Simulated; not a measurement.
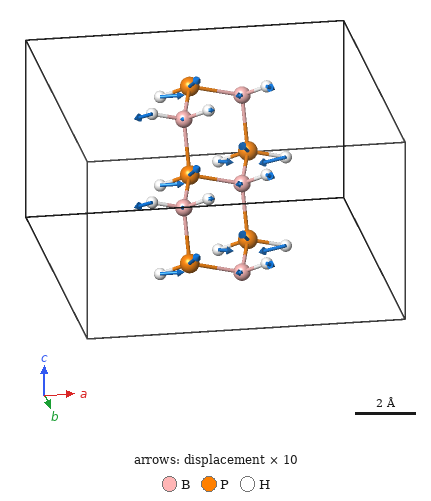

A relaxation of a wire of composition BPH$_{3}$. The starting structure is drawn; blue arrows show the displacements (the part carried along by the change of the cell is left out), magnified 10 times.

Style: ball-and-stick. Shown: the 2 repeat of the cell, with the vacuum cut short, from a free direction.

Case: wire along [1 1 0], 4 atoms a period, capped with H.

All numbers below come from DFT PBEsol, scalar-relativistic, plane waves, PAW. Set-up: plane-wave cutoff 420 eV; k-point mesh 1 × 1 × 10; occupations gaussian; smearing width 0.05 eV; no spin polarisation; cell relaxed at fixed a, b, alpha, beta, gamma; force threshold 0.02 eV/Å; at most 45 steps.

**Describe the change and its energy.**

The largest move relative to the structure's centre is that of an H atom, 0.11 Å. Largest moves by element: H 0.11 Å, P 0.09 Å, B 0.03 Å. Along the periodic axis the drawn cell goes c 6.392 → 6.447 Å (+0.9 %). Near-neighbour distances that change, for instance: B–P 1.957 → 1.923 Å, B–H 1.190 → 1.216 Å, B–P 1.957 → 1.949 Å, H–P 1.420 → 1.427 Å. Among the angles between lasting bonds that change: H–P–H 109.5° → 98.9°, B–P–H 109.5° → 103.1°, P–B–P 109.5° → 113.9°. After 4 accepted moves (5 points after the start) the energy has fallen by 0.187 eV per cell of the calculation. Largest force component: 1.6 eV/Å at the start, 0.0061 eV/Å at the end. The SCF was repeated once at an unchanged geometry on a basis and grid sized afresh for the cell, which shifted the energy by 0.9 meV per cell of the calculation at most.

Cost: a run of the PBEsol cell relaxation behind this (10 atoms in its input) needed 16 s (wall time) on 4 threads of Arm Neoverse V2, with a peak memory of 0.78 GiB. Launch command: `dft run input.yaml --threads 4 --pin off --max-ram 9216MiB --backend cpu --events-out ev --progress --plain --runs-dir out`. The host was shared, so the time is rough. The program was a development build.
